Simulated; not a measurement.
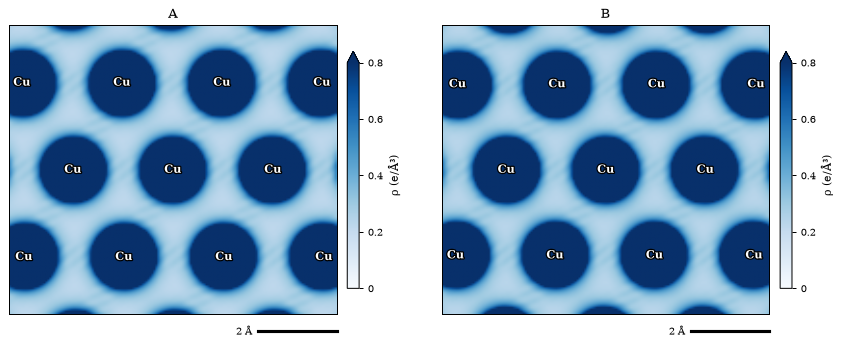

Cu. The valence charge density (pseudo) of two cells that differ in size and shape, on the (001) plane of each (indices in the axes of the calculation cell), at one length scale and on one colour scale; one has 11.3 and the other 11.8 Å³ an atom.

Method: DFT, PBEsol, PAW with the program's default frozen-core files, scalar-relativistic.

In a PAW calculation such maps are meaningful between the atoms, not at the nuclei.

### Which panel shows the smaller cell, and what does the compression change?

Panel B is the smaller cell, by 4 % in volume. From the larger cell to the smaller, one Cu–Cu contact goes from 2.57 to 2.51 Å, and the density at its midpoint from 0.27 to 0.29 e/Å³; the pressure goes from −7 to −0.6 GPa.

Timing: of two timed runs behind this, the shorter needed 5.2 s of wall time and the longer 5.8 s, on one thread of Arm Neoverse V2. The hosts were shared, so the times are rough. The program was a development build.
